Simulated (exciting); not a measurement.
## Energy of Sb along an even scaling of the cell

System: Sb (Im-3m, 1 atom in the cell).
Method: Kohn-Sham DFT of a periodic cell, PBEsol, all-electron LAPW+lo, shipped species files, no spin polarisation (exciting sodium).

The 7 runs differ only in the geometry, by an even scaling of the cell at fixed fractional positions. The structure derives from a Materials Project entry.

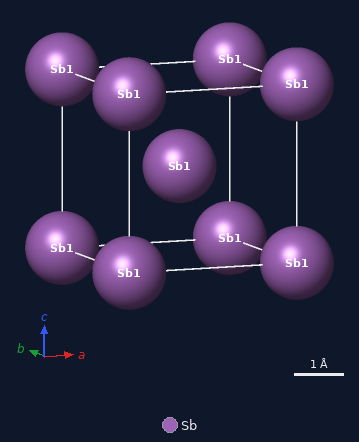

Figure 1. The structure of run 4 (spheres-only view of the cell 2 times as large as that of the calculation, set on its symmetry axes, seen slightly off an axis; atoms are numbered from 1 in the order of the input).

**Input of run 4**
```
<input>
  <title>Sb</title>
  <structure speciespath="./" tshift="false">
    <crystal scale="1">
      <basevect>-3.536321760921 3.536321760921 3.536321760921</basevect>
      <basevect>3.536321760921 -3.536321760921 3.536321760921</basevect>
      <basevect>3.536321760921 3.536321760921 -3.536321760921</basevect>
    </crystal>
    <species speciesfile="Sb.xml" rmt="2.3">
      <atom coord="0.000000000000 0.000000000000 0.000000000000"/>
    </species>
  </structure>
  <groundstate do="fromscratch" ngridk="10 10 10" rgkmax="9" gmaxvr="14" lmaxapw="10" lmaxmat="10" lmaxvr="8" xctype="GGA_PBE_SOL" stype="Fermi Dirac" swidth="0.00183747" nempty="8" ValenceRelativity="iora*" epsengy="1e-05" epspot="1e-05" maxscl="60" tforce="true" outputlevel="normal"/>
</input>
```

Command:
```bash
OMP_NUM_THREADS=1 exciting_smp
```

Run 5 has the same physical settings and fractional positions; its lattice vectors (Å) are:
```
  -1.883734    1.883734    1.883734
   1.883734   -1.883734    1.883734
   1.883734    1.883734   -1.883734
```

**Results, with one run withheld**

```tsv
run	volume per atom (Å³)	free energy per atom, from the lowest run given (meV)
1	24.640	21.93
2	25.165	9.21
3	25.689	1.95
4	26.213	0.00
5	26.737	?
6	27.262	8.60
7	27.786	18.15
```

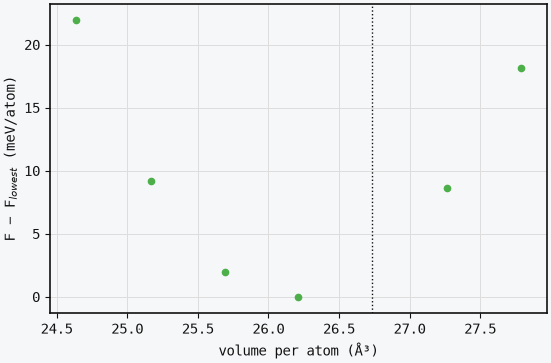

Figure 2. Free energy per atom of the runs given; the dotted line marks run 5.

Fit the runs given and predict run 5.

A cubic polynomial in V^(−2/3) (the Birch–Murnaghan form), fitted to the 6 runs given, misses them by at most 0.09 meV per atom. With x = V^(−2/3) − 0.11369 Å⁻², it reads F = 0.057763 + 545.59 x + 9.7369e+05 x² + 6.8187e+06 x³ (meV per atom). At run 5 it gives 2.34 meV per atom, and the run itself gives 2.30. The fit has its minimum at 26.184 Å³ per atom, where V d²F/dV² gives 67.7 GPa: the bulk modulus at this level, since symmetry fixes the shape and the positions.

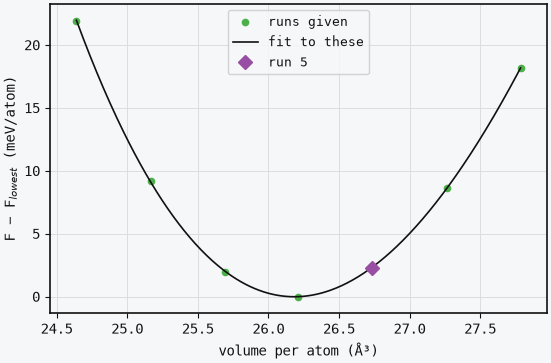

Figure 3. The fit and the withheld run.

**Some lines of the output (run 5)**
```
[...]
 Absolute change in total energy   (target) :  0.360646E-02  ( 0.100000E-04)
 Total energy                               :     -6480.82528162
 Fermi energy                               :         0.28603921
 DOS at Fermi energy (states/Ha/cell)       :        31.28166062
 Absolute change in total energy   (target) :  0.143338E-03  ( 0.100000E-04)
 Total energy                               :     -6480.82528033
 Fermi energy                               :         0.28603925
 DOS at Fermi energy (states/Ha/cell)       :        31.28166548
 Absolute change in total energy   (target) :  0.129813E-05  ( 0.100000E-04)
 Total energy                               :     -6480.82527968
 DOS at Fermi energy (states/Ha/cell)       :        31.28166466
 Absolute change in total energy   (target) :  0.643156E-06  ( 0.100000E-04)
 Total energy                               :     -6480.82527948
 DOS at Fermi energy (states/Ha/cell)       :        31.28166440
```

Wall-clock times: PBEsol equation of state (6 runs), 19 to 23 s each; PBEsol single point, 21 s. They ran on one thread of Arm Neoverse V2. The times give a sense of scale, and aren't a controlled comparison. The hosts were shared with other jobs, which can slow a run.
